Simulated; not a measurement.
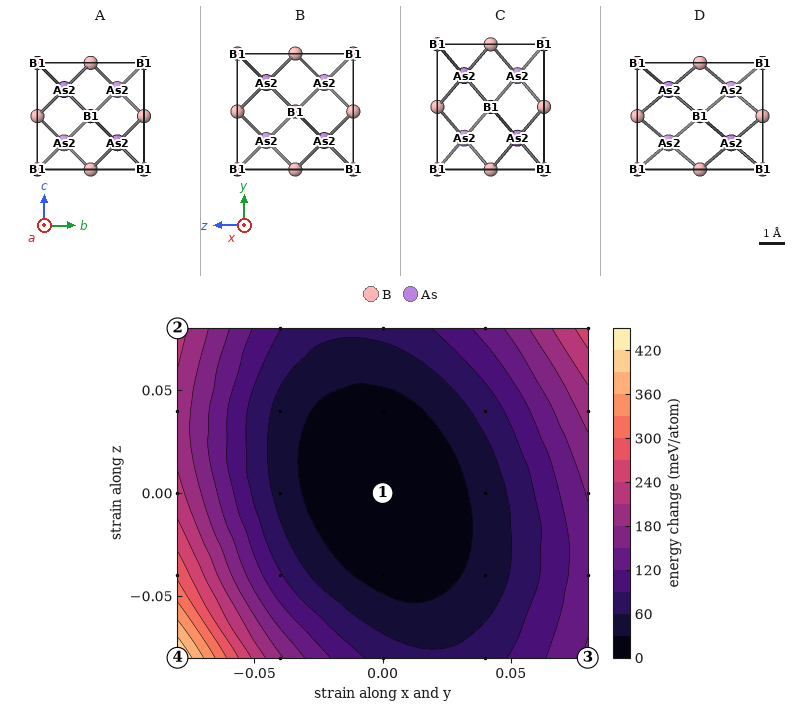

Energy scan for a crystal of BAs (F-43m), in which the cell is strained equally along x and y and separately along z, with the atoms kept at their fractional coordinates. x, y and z are the Cartesian axes of the input. The map is interpolated between the computed points (dots). The frames are shuffled; each belongs to one numbered point. The picture is a ball-and-stick view of the conventional cell (4 times the calculation's cell), seen along the a axis. Lengths and directions refer to the drawn axes.

These are results of an electronic-structure code, DFT PBE, scalar-relativistic, plane waves, PAW, not measurements. Settings: plane-wave cutoff 420 eV; k-point mesh 10 × 10 × 10; occupations gaussian; smearing width 0.05 eV; no spin polarisation. Energies (free energies at the smearing named) are counted from the relaxed crystal.

Q: Which frame belongs to which numbered point?

A: Point 1 is frame B, at (0.000, 0.000) and 0 meV/atom; 2 is frame D, at (−0.080, 0.080) and 223 meV/atom; 3 is frame C, at (0.080, −0.080) and 154 meV/atom; 4 is frame A, at (−0.080, −0.080) and 425 meV/atom. In pairs of (strain along x and y; strain along z): the lowest computed point lies at (0.000, 0.000) (0 meV/atom), the highest at (−0.080, −0.080) (425 meV/atom). The valley is tilted: raising the in-plane strain is made harder by raising the strain along z. Over the ranges scanned the energy rises more along the first axis, the in-plane strain. The pressure runs from −18.5 GPa at (0.080, 0.080) to 54.5 GPa at (−0.080, −0.080). The band gap on the mesh, 1.20 eV in the reference, closes at 5 of the 25 computed points.

Timing: 25 of the runs behind this (PBE single point; inputs of 2 atoms) took 0.53 to 1.4 s of wall time each (median 0.95 s), on 1 to 2 threads of Intel Xeon 6975P-C (Granite Rapids). Launch command of the longest: `dft run input.yaml --threads 2 --pin off --max-ram 5120MiB --backend cpu --events-out ev --progress --plain --runs-dir out`. The hosts were shared, and the program was a development build.
